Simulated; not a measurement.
## Two runs on CuO

System: CuO (Cccm, 16 atoms in the cell).
Method of the first run: DFT PBE+U, scalar-relativistic, plane waves, PAW, Ueff = 4 eV on Cu d, spin-polarised.

The structure derives from an entry of the Crystallography Open Database. Text and figures count atoms from 1; the logs count them from 0 in places.

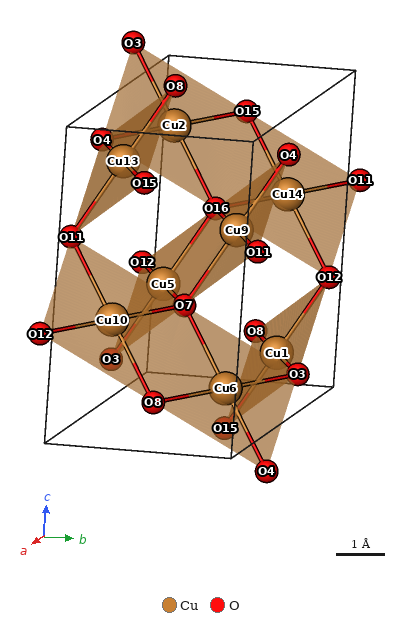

Figure 1. The input geometry (polyhedral view of the cell of the calculation, seen slightly off an axis; polyhedra are completed across the faces of the cell; atoms are numbered from 1 in the order of the input).

**The input, the first run**
```yaml
crystal:
  lattice:
    - [3.7619277448, 0.0, 5.5321650474]
    - [0.0, -4.1521210669, 0.0]
    - [4.5869090652, 0.0, -4.8710264531]
  atoms:
    - { symbol: Cu, position: [0.125, -0.25, 0.125], spin: 1.0 }
    - { symbol: Cu, position: [0.375, 0.25, -0.125], spin: 1.0 }
    - { symbol: O, position: [0.375, 3.5267e-05, 0.125] }
    - { symbol: O, position: [0.625, -3.5267e-05, -0.125] }
    - { symbol: Cu, position: [0.375, 0.25, 0.375], spin: -1.0 }
    - { symbol: Cu, position: [0.625, 0.75, 0.125], spin: -1.0 }
    - { symbol: O, position: [0.625, 0.500035267, 0.375] }
    - { symbol: O, position: [0.875, 0.499964733, 0.125] }
    - { symbol: Cu, position: [0.625, -0.25, 0.625], spin: -1.0 }
    - { symbol: Cu, position: [0.875, 0.25, 0.375], spin: -1.0 }
    - { symbol: O, position: [0.875, 3.5267e-05, 0.625] }
    - { symbol: O, position: [1.125, -3.5267e-05, 0.375] }
    - { symbol: Cu, position: [0.875, 0.25, 0.875], spin: 1.0 }
    - { symbol: Cu, position: [1.125, 0.75, 0.625], spin: 1.0 }
    - { symbol: O, position: [1.125, 0.500035267, 0.875] }
    - { symbol: O, position: [1.375, 0.499964733, 0.625] }
basis:
  ecutwfc: 420
  ecutrho_ratio: 4
kpoints:
  mp_grid: { grid: [4, 6, 4] }
hamiltonian:
  xc: pbe
  hubbard: { sites: [{ species: Cu, l: d, u_eff: 4.0 }] }
scf:
  occupations: { method: gaussian, width: 0.05 }
  lower_state_search: "off"
output:
  forces: true
  stress: true
  eigenvalues: true
  populations: true
  hubbard: { sites: [{ species: Cu, l: d }] }
magnetization:
  spin_polarized: true
checkpoint:
  read: start.run
  write: ck
  compress: false
  write_wavefunctions: false
  write_every: 100000
```

Command:
```bash
dft run input.yaml --threads 8 --pin off --max-ram 22528MiB --backend cpu --events-out ev --progress --plain --runs-dir out
```

Hardware: 8 threads of Arm Neoverse V2, 24 GiB of memory available, shared host.

**Output, shortened to warnings, some set-up lines, iterations and results (the first run)**
```
Basis set: ecut = 420 eV, 3533 PW (Γ), exchange–correlation on 90×60×90 points (8 copies of the dense FFT grid, shifted against one another)
Symmetry: 2 space group operations
k-points: 40 of 96 (time reversal used)
Initial density: read from a saved state, or passed on in memory by an earlier SCF of this step, an earlier step, the calling program or the single point that the run made first
[...]
SCF iter   1: F=—  HF=-57524.033485 eV  |F-HF|=—  |Δ(HF+E_count)|=         —  Δρ=3.82e-4 (↑3.82e-4 ↓3.82e-4)  dr2=1.72e-4  dr2_m=1.81e-4  M=0.000 μB ∫|m|=6.162 μB  β_m=0.30  …
SCF iter   2: F=—  HF=-57524.033505 eV  |F-HF|=—  |Δ(HF+E_count)|=   1.94e-5  Δρ=2.60e-4 (↑2.60e-4 ↓2.60e-4)  dr2=2.87e-5  dr2_m=9.66e-5  M=0.000 μB ∫|m|=6.163 μB  β_m=0.55  …
SCF iter   3: F=—  HF=-57524.033661 eV  |F-HF|=—  |Δ(HF+E_count)|=   1.57e-4  Δρ=2.22e-4 (↑2.22e-4 ↓2.22e-4)  dr2=1.31e-4  dr2_m=4.14e-5  M=0.000 μB ∫|m|=6.172 μB  β_m=0.52  …
SCF iter   4: F=—  HF=-57524.033652 eV  |F-HF|=—  |Δ(HF+E_count)|=   9.55e-6  Δρ=4.05e-5 (↑4.05e-5 ↓4.04e-5)  dr2=5.51e-6  dr2_m=2.84e-7  M=-0.000 μB ∫|m|=6.174 μB  β_m=0.51  …
SCF iter   5: F=—  HF=-57524.033651 eV  |F-HF|=—  |Δ(HF+E_count)|=   8.01e-7  Δρ=2.28e-5 (↑2.26e-5 ↓2.28e-5)  dr2=1.41e-6  dr2_m=3.43e-7  M=0.000 μB ∫|m|=6.175 μB  β_m=0.65  …
SCF iter   6: F=—  HF=-57524.033651 eV  |F-HF|=—  |Δ(HF+E_count)|=   2.14e-9  Δρ=7.88e-6 (↑7.88e-6 ↓7.75e-6)  dr2=1.71e-7  dr2_m=2.10e-8  M=-0.000 μB ∫|m|=6.175 μB  β_m=0.71  …
SCF iter   7: F=-57524.033651 eV  HF=-57524.033651 eV  |F-HF|=3.47e-8  |Δ(HF+E_count)|=   1.15e-8  Δρ=4.15e-6 (↑4.15e-6 ↓3.61e-6)  dr2=5.57e-8  dr2_m=1.43e-9  M=0.000 μB …
SCF 1 converged in 7 iterations: F = -57524.033651 eV  dr2 = 5.57e-8
SCF converged after 7 iterations
Magnetization: 0.0000 μB (100.0000 up, 100.0000 down)
Absolute magnetization: 6.1223 μB (∫|ρ↑−ρ↓|, with the PAW one-centre terms)
Spin contamination: 3.2458 ħ² per cell (⟨S²⟩ above its minimum at these occupations)
Per-site moments (μB) at R_I (Å): [(0.5442298057320312, 0.8120193672329415), (0.5442155960830545, 0.8120193672329412), (-8.401814092436842e-7, 0.8120193672329414), (-5.424542801336698e-6, 0.8120193672329411), (-0.5442090998058405, 0.8120193672329414), (-0.5442324804778889, 0.8120193672329414), …
Free energy (F): -57524.033651 eV
Harris-Foulkes:  -57524.033651 eV  (|F-HF|=3.47e-8)
Internal energy: -57524.033242 eV  (E = F + TS)
E sigma→0 (E₀):  -57524.033446 eV
Entropy (-TS):   -0.000409 eV (-0.026 meV/atom)
Fermi energy:    10.093699 eV
--- Per-component energies (eV) ---
  E_band       = -3915.214943
  E_kinetic    = 3762.123603
  E_local      = -40933.138341  (includes V_loc(G=0)·N_el)
  E_nonlocal   = 3503.743724
  E_hartree    = 17707.120556
  E_xc         = -1291.292752
  E_vxc        = -1657.078617  (∫ρ·V_xc dr)
  E_hubbard    = 5.454774  (on-site DFT+U / exact-exchange correction)
  E_vhub       = -139.338510  (the Hubbard potential's part of the band-sum identity)
  E_paw        = -14550.638391  (= ΣΔE_a)
  E_vpaw       = -3865.752610  (= ΣTr[D̂ρ^β])
  E_aug_tail   = 0.022323  (compensation charges beyond the density's cutoff)
  E_ewald      = -25727.428736
  E_smearing   = -0.000409  (= −TS)
  E_closure    = -0.000000  (closes the sum)
  Σ components = -57524.033651   (vs F -57524.033651, Δ=0.00e0)
--- Forces (eV/Å), atoms counted from 1 ---
  atom   1  Cu    -0.08557949     0.08803290     0.07070401
  atom   2  Cu    -0.07335454    -0.08799961    -0.08330548
  atom   3  O     -0.00000973     0.00002478     0.00001278
  atom   4  O      0.00000000    -0.00019179     0.00000000
  atom   5  Cu     0.07335423    -0.08800114     0.08330692
  atom   6  Cu     0.08559334     0.08803303    -0.07071187
  atom   7  O     -0.00000000     0.00014300     0.00000000
  atom   8  O     -0.00001349    -0.00005627     0.00000906
  atom   9  Cu    -0.08559334     0.08803303     0.07071187
  atom  10  Cu    -0.07335423    -0.08800114    -0.08330692
  atom  11  O      0.00000973     0.00002478    -0.00001278
[...]
```

For the second run the input was changed thus:
```diff
-    - { symbol: Cu, position: [0.375, 0.25, 0.375], spin: -1.0 }
-    - { symbol: Cu, position: [0.625, 0.75, 0.125], spin: -1.0 }
+    - { symbol: Cu, position: [0.375, 0.25, 0.375], spin: 1.0 }
+    - { symbol: Cu, position: [0.625, 0.75, 0.125], spin: 1.0 }
-    - { symbol: Cu, position: [0.625, -0.25, 0.625], spin: -1.0 }
-    - { symbol: Cu, position: [0.875, 0.25, 0.375], spin: -1.0 }
+    - { symbol: Cu, position: [0.625, -0.25, 0.625], spin: 1.0 }
+    - { symbol: Cu, position: [0.875, 0.25, 0.375], spin: 1.0 }
```

How does the second run compare with the first run?

With the same functional and potentials, the second run lies 0.8 meV per atom lower. The gap on the mesh goes from 0.06 to 0.32 eV. The largest force goes from 0.142 to 0.195 eV/Å.

**Output, shortened to warnings, some set-up lines, iterations and results (the second run)**
```
WARN: the starting moments were not kept: 4 of 8 ended reversed and 4 kept their direction, counting a site from 0.1 of the cell's largest site moment. The largest reversed, site 1 (counted from 0, in the order of the report's site_moments_mub), started with +1.0 μB and closes at -5.4e-1 μB in its sphere. The net magnetisation is 5.2e-12 μB in size, at most 0.1 of the 8 μB that the starting …
Basis set: ecut = 420 eV, 3533 PW (Γ), exchange–correlation on 90×60×90 points (8 copies of the dense FFT grid, shifted against one another)
Symmetry: 2 space group operations
k-points: 40 of 96 (time reversal used)
Initial density: read from a saved state, or passed on in memory by an earlier SCF of this step, an earlier step, the calling program or the single point that the run made first
[...]
SCF iter   1: F=—  HF=-57524.046782 eV  |F-HF|=—  |Δ(HF+E_count)|=         —  Δρ=1.45e-4 (↑1.45e-4 ↓1.45e-4)  dr2=1.16e-5  dr2_m=2.50e-5  M=-0.000 μB ∫|m|=6.227 μB  β_m=0.30  …
SCF iter   2: F=—  HF=-57524.046865 eV  |F-HF|=—  |Δ(HF+E_count)|=   8.35e-5  Δρ=1.10e-4 (↑1.10e-4 ↓1.10e-4)  dr2=5.64e-6  dr2_m=1.52e-5  M=-0.000 μB ∫|m|=6.228 μB  β_m=0.65  …
SCF iter   3: F=—  HF=-57524.046877 eV  |F-HF|=—  |Δ(HF+E_count)|=   1.16e-5  Δρ=3.11e-5 (↑3.11e-5 ↓3.11e-5)  dr2=3.30e-6  dr2_m=4.28e-7  M=-0.000 μB ∫|m|=6.229 μB  β_m=0.55  …
SCF iter   4: F=—  HF=-57524.046876 eV  |F-HF|=—  |Δ(HF+E_count)|=   3.83e-7  Δρ=1.17e-5 (↑1.17e-5 ↓1.17e-5)  dr2=2.50e-7  dr2_m=7.25e-8  M=0.000 μB ∫|m|=6.230 μB  β_m=0.67  …
SCF iter   5: F=-57524.046876 eV  HF=-57524.046876 eV  |F-HF|=6.19e-8  |Δ(HF+E_count)|=   1.65e-7  Δρ=5.80e-6 (↑5.76e-6 ↓5.80e-6)  dr2=7.64e-8  dr2_m=1.23e-8  M=-0.000 μB …
SCF 1 converged in 5 iterations: F = -57524.046876 eV  dr2 = 7.64e-8
SCF converged after 5 iterations
Magnetization: -0.0000 μB (100.0000 up, 100.0000 down)
Absolute magnetization: 6.1596 μB (∫|ρ↑−ρ↓|, with the PAW one-centre terms)
Spin contamination: 3.2209 ħ² per cell (⟨S²⟩ above its minimum at these occupations)
Per-site moments (μB) at R_I (Å): [(0.540871519988084, 0.8120193672329415), (-0.5408722359378558, 0.8120193672329412), (0.14991844998053616, 0.8120193672329414), (-0.149918095480509, 0.8120193672329411), (0.5408710911621561, 0.8120193672329414), (0.5408715199880845, 0.8120193672329414), …
Free energy (F): -57524.046876 eV
Harris-Foulkes:  -57524.046876 eV  (|F-HF|=6.19e-8)
Internal energy: -57524.046876 eV  (E = F + TS)
E sigma→0 (E₀):  -57524.046876 eV
Entropy (-TS):   -0.000000 eV (-0.000 meV/atom)
Fermi energy:    9.964407 eV
--- Per-component energies (eV) ---
  E_band       = -3914.397954
  E_kinetic    = 3762.200851
  E_local      = -40934.567733  (includes V_loc(G=0)·N_el)
  E_nonlocal   = 3504.193657
  E_hartree    = 17708.373988
  E_xc         = -1291.290490
  E_vxc        = -1657.075695  (∫ρ·V_xc dr)
  E_hubbard    = 5.466089  (on-site DFT+U / exact-exchange correction)
  E_vhub       = -139.339664  (the Hubbard potential's part of the band-sum identity)
  E_paw        = -14551.016819  (= ΣΔE_a)
  E_vpaw       = -3866.515771  (= ΣTr[D̂ρ^β])
  E_aug_tail   = 0.022317  (compensation charges beyond the density's cutoff)
  E_ewald      = -25727.428736
  E_smearing   = -0.000000  (= −TS)
  E_closure    = 0.000000  (closes the sum)
  Σ components = -57524.046876   (vs F -57524.046876, Δ=0.00e0)
--- Forces (eV/Å), atoms counted from 1 ---
  atom   1  Cu     0.13160464    -0.13417199    -0.05186598
  atom   2  Cu    -0.13160389    -0.13417201     0.05186578
  atom   3  O     -0.16481330    -0.04985942     0.08641868
  atom   4  O      0.16481211     0.04985647    -0.08641782
  atom   5  Cu    -0.13160360     0.13417208     0.05186542
  atom   6  Cu     0.13160464     0.13417199    -0.05186598
  atom   7  O      0.16481100    -0.04985902    -0.08641637
  atom   8  O     -0.16481330     0.04985942     0.08641868
  atom   9  Cu     0.13160298    -0.13417214    -0.05186511
  atom  10  Cu    -0.13160360    -0.13417208     0.05186542
  atom  11  O     -0.16480997    -0.04986012     0.08641545
[...]
```

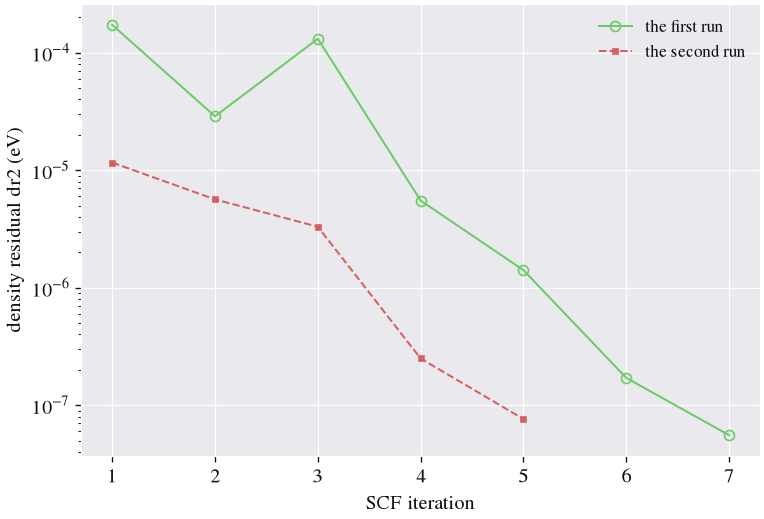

Figure 2. Convergence of the two runs: density residual dr2 against the SCF iteration. The first run takes 7 iterations in all, and the second run takes 5.

**The two runs side by side**

| quantity | the first run | the second run |
| --- | --- | --- |
| outcome | converged | converged |
| free energy per atom (eV) | −3595.2521 | −3595.2529 |
| gap on the mesh (eV) | 0.06 | 0.32 |
| net moment of the cell (μB) | 0.00 | 0.00 |
| absolute moment of the cell (μB) | 6.12 | 6.16 |
| pressure (GPa) | −0.42 | −0.39 |
| largest force (eV/Å) | 0.142 | 0.195 |
| irreducible k-points | 40 | 40 |
| plane waves at Γ | 3533 | 3533 |
| wall time (shared host) | 32 s | 28 s |

For the second run: Warnings: starting moments were lost or changed; no lower state was ruled out.
